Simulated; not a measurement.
CuO and related structures: several calculations on one system

## 1. Relaxation

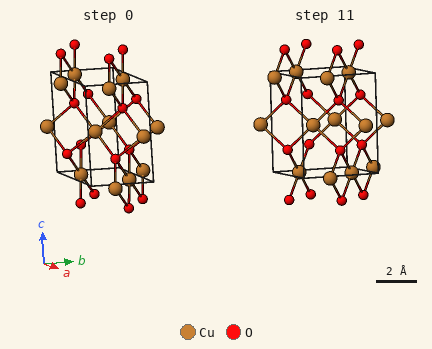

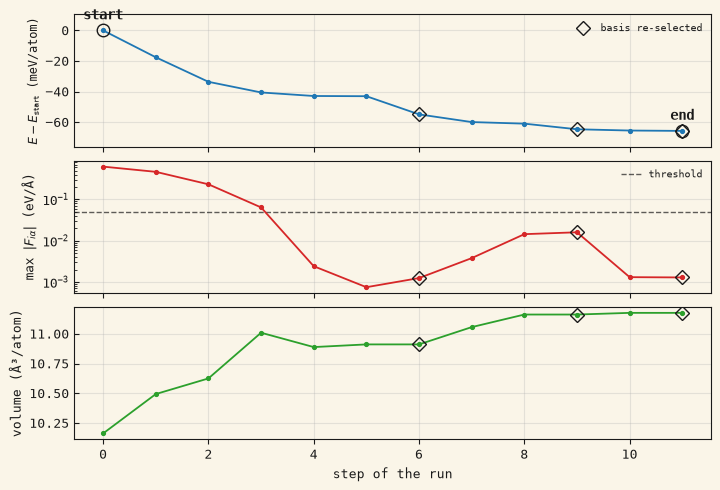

First and last geometry of a relaxation of crystalline CuO (set up in Cc) (coarse preliminary run), with the history of the run. A ball-and-stick model of the conventional cell (2 times the calculation's cell), seen slightly off an axis. Lengths and directions refer to the drawn axes.

Theory: DFT PBE, scalar-relativistic, plane waves, PAW.

Input
```yaml
crystal:
  lattice:
    - [2.34465, -1.7134, 0.0]
    - [2.34465, 1.7134, 0.0]
    - [-0.86055, 0.0, 5.05944]
  atoms:
    - { symbol: Cu, position: [0.0032, 0.4968, 0.0] }
    - { symbol: Cu, position: [0.4968, 0.0032, 0.5] }
    - { symbol: O, position: [0.5714, 0.4056, 0.2537] }
    - { symbol: O, position: [0.4056, 0.5714, 0.7537] }
basis:
  ecutwfc: 420
kpoints:
  mp_grid: { grid: [8, 8, 4] }
hamiltonian:
  xc: pbe
scf:
  occupations: { method: gaussian, width: 0.1 }
output:
  forces: true
  stress: true
  eigenvalues: true
relax:
  adjacent_minimum: "off"
  f_tol: 0.05
  max_steps: 80
  cell: { stress_tol: 0.5 }
```

Run as
```bash
dft run input.yaml --threads 2 --pin off --max-ram 5120MiB --backend cpu --events-out ev --progress --plain --runs-dir out
```

Question: Did the run converge, and what did it change?

Answer: It converged. After 8 accepted moves (11 points after the start) the energy has fallen by 65.7 meV per atom. Largest force component: 0.63 eV/Å at the start, 0.0013 eV/Å at the end. The pressure goes from 5.70 to 0.13 GPa. The SCF was repeated 3 times at an unchanged geometry on a basis and grid sized afresh for the cell, which shifted the energy by 11.9 meV per atom at most. The largest moves relative to the cell, 0.34 Å, are those of O3 and O4. O3 goes along +b. By element the largest moves are O 0.34 Å, Cu 0.03 Å. The drawn cell changes as follows: a 4.689 → 4.232 Å (−9.8 %), b 3.427 → 4.097 Å (+19.6 %), c 5.132 → 5.157 Å (+0.5 %), β 99.7° → 90.0°; the volume changes by +10.0 %. Some distances before and after: Cu1–O3 2.019 → 1.957 Å, Cu1–O4 1.907 → 1.957 Å, Cu1–O3 (another image) 1.932 → 1.957 Å, Cu1–O4 (another image) 1.977 → 1.957 Å. Among the angles between lasting bonds that change: Cu1–O3–Cu2 146.0° → 116.9°, Cu1–O3–Cu2 101.7° → 114.6°, Cu1–O3–Cu2 108.5° → 116.9°. The space group (tolerance 0.01 Å) goes from Cc (No. 9) to Cccm (No. 66).

| step | E − E(0), meV/atom | largest force component, eV/Å | pressure, GPa | volume, Å³/atom | note |
| --- | --- | --- | --- | --- | --- |
| 0 | 0.00 | 0.6257 | 5.70 | 10.163 |  |
| 1 | -17.56 | 0.4678 | 1.81 | 10.494 |  |
| 2 | -33.61 | 0.2332 | 3.95 | 10.625 |  |
| 3 | -40.57 | 0.0642 | -1.21 | 11.009 |  |
| 4 | -42.89 | 0.0024 | 0.14 | 10.889 |  |
| 5 | -43.03 | 0.0007 | 0.01 | 10.911 |  |
| 6 | -54.91 | 0.0012 | 1.56 | 10.911 | same geometry, new basis |
| 7 | -59.94 | 0.0038 | 0.63 | 11.056 |  |
| 8 | -60.98 | 0.0144 | -0.25 | 11.162 |  |
| 9 | -64.65 | 0.0160 | 0.08 | 11.162 | same geometry, new basis |
| 10 | -65.48 | 0.0013 | 0.10 | 11.176 |  |
| 11 | -65.72 | 0.0013 | 0.13 | 11.176 | same geometry, new basis |

## 2. Relaxation

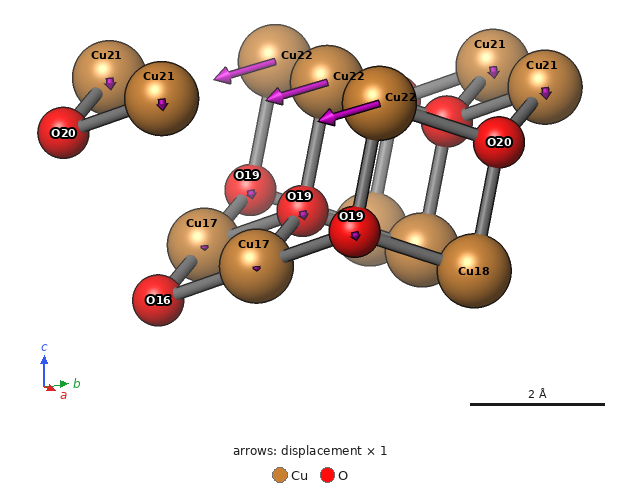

A relaxation of a slab of composition Cu$_{6}$O$_{5}$ (cut from the Cccm phase). The starting structure is drawn; purple arrows show the displacements, at their true length.

The picture is a ball-and-stick view of the atoms within 4.2 Å of the atom that moves most (axes of the 2 × 1 repeat of the cell, outlined in the plane, without the vacuum (origin shifted)), seen slightly off an axis.

Case: (1 1 1) slab, atoms relaxed. The slab is the (1 1 1) face of CuO.

All numbers below come from an electronic-structure code, DFT PBE, scalar-relativistic, plane waves, PAW.

Input
```yaml
crystal:
  lattice:
    - [2.9486966795, 0.0, 0.0]
    - [-2.9355751425, 5.9356294285, 0.0]
    - [0.0, 0.0, 27.7952466654]
  atoms:
    - { symbol: Cu, position: [0.8835252923, 0.8794142591, 0.2698303091] }
    - { symbol: Cu, position: [0.8835252923, 0.3794142591, 0.2698303091] }
    - { symbol: O, position: [0.5709915818, 0.067717986, 0.2928462148] }
    - { symbol: O, position: [0.9459588058, 0.4443140379, 0.3388822798] }
    - { symbol: Cu, position: [0.6334250954, 0.6326177647, 0.3618981855] }
    - { symbol: Cu, position: [0.6334250954, 0.1326177647, 0.3618981855] }
    - { symbol: O, position: [0.3208913849, 0.8209214916, 0.3849140912] }
    - { symbol: O, position: [0.6958586089, 0.1975175435, 0.4309501561] }
    - { symbol: Cu, position: [0.3833248984, 0.3858212703, 0.4539660618] }
    - { symbol: Cu, position: [0.3833248984, 0.8858212703, 0.4539660618] }
    - { symbol: O, position: [0.0707911879, 0.5741249972, 0.4769819675] }
    - { symbol: O, position: [0.4457584119, 0.950721049, 0.5230180325] }
    - { symbol: Cu, position: [0.1332247014, 0.1390247759, 0.5460339382] }
    - { symbol: Cu, position: [0.1332247014, 0.6390247759, 0.5460339382] }
    - { symbol: O, position: [0.820690991, 0.3273285028, 0.5690498439] }
    - { symbol: O, position: [0.195658215, 0.7039245546, 0.6150859088] }
    - { symbol: Cu, position: [0.8831245045, 0.8922282815, 0.6381018145] }
    - { symbol: Cu, position: [0.8831245045, 0.3922282815, 0.6381018145] }
    - { symbol: O, position: [0.570590794, 0.0805320084, 0.6611177202] }
    - { symbol: O, position: [0.945558018, 0.4571280602, 0.7071537852] }
    - { symbol: Cu, position: [0.6330243075, 0.6454317871, 0.7301696909] }
    - { symbol: Cu, position: [0.6330243075, 0.1454317871, 0.7301696909] }
basis:
  ecutwfc: 420
kpoints:
  mp_grid: { grid: [13, 6, 1] }
hamiltonian:
  xc: pbe
scf:
  occupations: { method: gaussian, width: 0.1 }
output:
  forces: true
  eigenvalues: true
  write_density: true
  write_potential: true
  elf: true
  volumetric_format: npy
relax:
  adjacent_minimum: "off"
  f_tol: 0.02
  max_steps: 60
efield:
  axis: 3
  dipole_correction: true
  ramp_width: 0.04
```

Run as
```bash
dft run input.yaml --threads 4 --pin off --max-ram 10240MiB --backend cpu --events-out ev --progress --plain --runs-dir out
```

Atoms of which element are displaced furthest, and by how much?

Copper: up to 1.00 Å, against 0.15 Å for oxygen.

What happened in the run?

The largest moves relative to the structure's centre, 1.00 Å, are those of Cu2 and Cu22. Cu22 goes at 76° to the normal (−c side). By element the largest moves are Cu 1.00 Å, O 0.15 Å. The cell doesn't change. Some distances before and after: O20–Cu22 1.958 → 2.897 Å, Cu21–Cu22 3.317 → 2.467 Å, O20–Cu21 1.958 → 1.879 Å, Cu18–O19 1.958 → 1.890 Å. Near contacts open, among them: O20–Cu22 (1.96 → 2.90 Å). Bond angles that change, for instance: Cu18–O19–Cu22 97.7° → 122.3°, Cu17–O19–Cu22 115.8° → 95.4°, Cu17–O19–Cu22 115.5° → 95.3°. After 10 geometry steps the energy has fallen by 0.953 eV per cell of the calculation. The largest force component goes from 0.9 to 0.0013 eV/Å.

## 3. A change

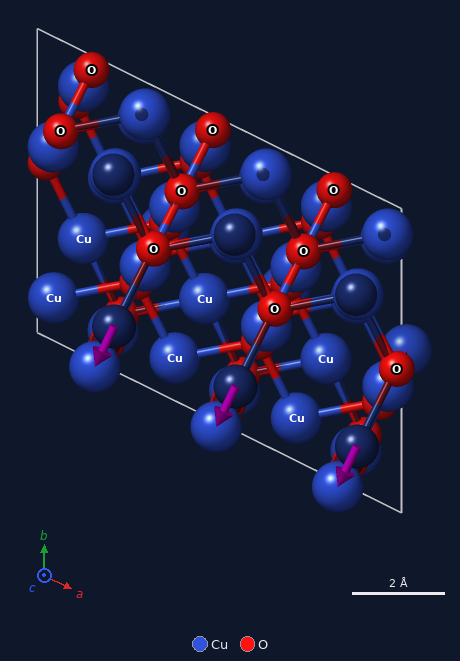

A (1 1 1) slab of CuO as cut from the relaxed bulk, drawn pale, and a changed version of it, drawn solid. The purple arrows show how the atoms are displaced, at true length. Style: ball-and-stick. Shown: the 3 × 1 repeat of the cell, outlined in the plane, without the vacuum, along the c axis.

All numbers below come from DFT PBE, scalar-relativistic, plane waves, PAW. Settings: plane-wave cutoff 420 eV; occupations gaussian; smearing width 0.1 eV; no spin polarisation. The k-mesh is chosen for each cell (13×6×13, 13×6×1).

Question: What was done to the structure, and with what result?

Answer: The atoms of the slab are relaxed at the bulk's in-plane cell. The slab isn't stoichiometric; relaxing it gains 0.439 J/m². The top spacing, between the Cu2 and O planes, goes from 0.64 to 0.39 Å (−38.3 %), the bottom one (Cu2 to O) from 0.64 to 0.39 Å (−38.3 %). The top plane rumples by 0.05 Å. The lattice vectors keep their values. The largest moves relative to the structure's centre, 1.00 Å, are those of Cu atoms. By element the largest moves are Cu 1.00 Å, O 0.15 Å. Some distances before and after: Cu–O 1.958 → 1.879 to 2.897 Å. Contacts break: Cu–O (1.96 → 2.90 Å).

Wall times, where recorded: PBE cell relaxation (4 atoms), 35 s on 4 threads; PBE single point (2 runs, 4 to 22 atoms), 14 to 84 s each on 2 to 4 threads; PBE relaxation (22 atoms), 14 min on 4 threads. They ran on various Arm Neoverse and Intel Xeon processors. Each time covers all that its run computed. The hosts were shared with other jobs. The program was a development build.
